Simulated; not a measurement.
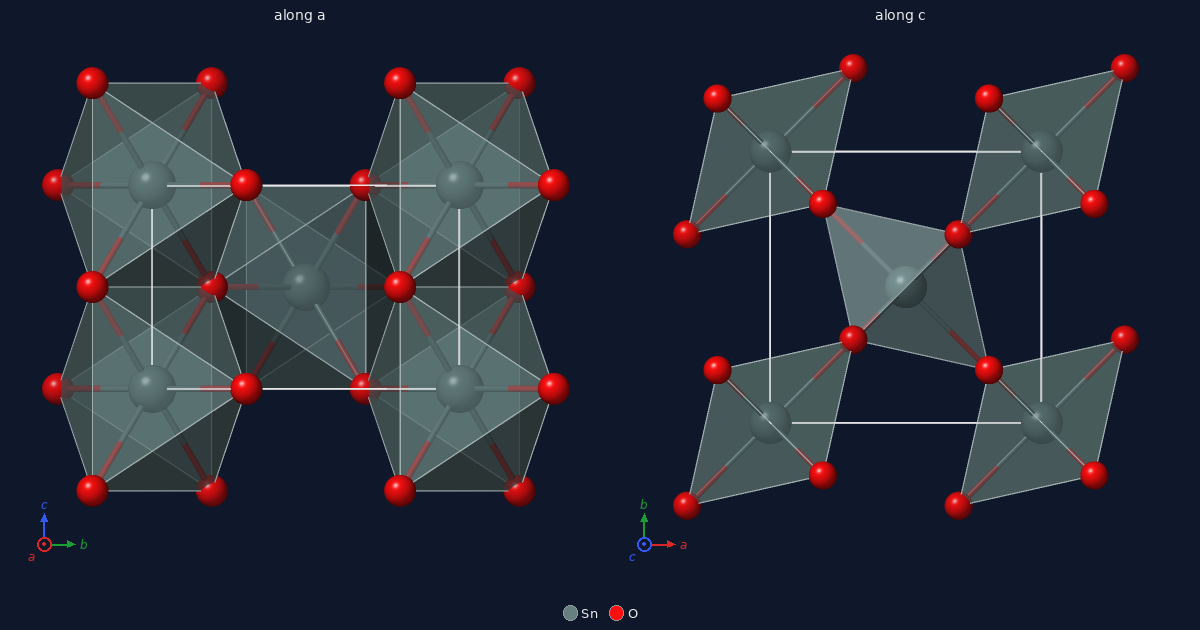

Polyhedral drawing of the structure, looking along the a axis and along the c axis. The lines enclose the simulation cell; boundary atoms appear with their images. Some atoms of the next cells are drawn as well.

The program read this input:
```yaml
crystal:
  lattice:
    - [4.8312153838, 0.0, 0.0]
    - [0.0, 4.8314584775, 0.0]
    - [0.0, 0.0, 3.2007107582]
  atoms:
    - { symbol: Sn, position: [0.5, 0.5, 0.5] }
    - { symbol: Sn, position: [0.0, 0.0, 0.0] }
    - { symbol: O, position: [0.3058623571, 0.3059582263, 0.0] }
    - { symbol: O, position: [0.8058623571, 0.1940417737, 0.5] }
    - { symbol: O, position: [0.1941376429, 0.8059582263, 0.5] }
    - { symbol: O, position: [0.6941376429, 0.6940417737, 0.0] }
basis:
  ecutwfc: 500
kpoints:
  mp_grid: { grid: [6, 6, 8] }
hamiltonian:
  xc: r2scan
scf:
  occupations: { method: gaussian, width: 0.05 }
output:
  forces: true
  stress: true
  eigenvalues: true
```
Run as:
```sh
dft run input.yaml --threads 2 --pin off --max-ram 5120MiB --backend cpu --events-out ev --progress --plain --runs-dir out
```

Level of theory and settings: DFT r2SCAN, scalar-relativistic, plane waves, PAW, 500 eV cutoff, 6×6×8 k-mesh, Gaussian smearing of 0.05 eV, no spin polarisation.

Question: What is the electronic character?

Answer: A semiconductor at this level, with a gap of 1.47 eV on the k-mesh (the true edges may lie between mesh points, so the gap can be somewhat smaller).

Question: State the hydrostatic pressure.

Answer: The computed pressure is -5.4 GPa (stretched: it would shrink). The stress isn't hydrostatic: its largest component is 6.0 GPa in size.

Provenance: a structure listed in the Materials Project. The cell was then strained or its atoms displaced on purpose. A calculation with the program used it as input.

At this level of theory the run's own cell isn't at rest (stretched, at -5 GPa), so its distances can differ from those at equilibrium, the more so the softer the solid.

Run time: the r2SCAN single point behind this (6 atoms in its input) took 20 s (wall time) on 2 threads of Intel Xeon at 2.5 GHz (Skylake/Cascade Lake), with a peak memory of 0.61 GiB. The host was shared, so the time is rough. The program was a development build.
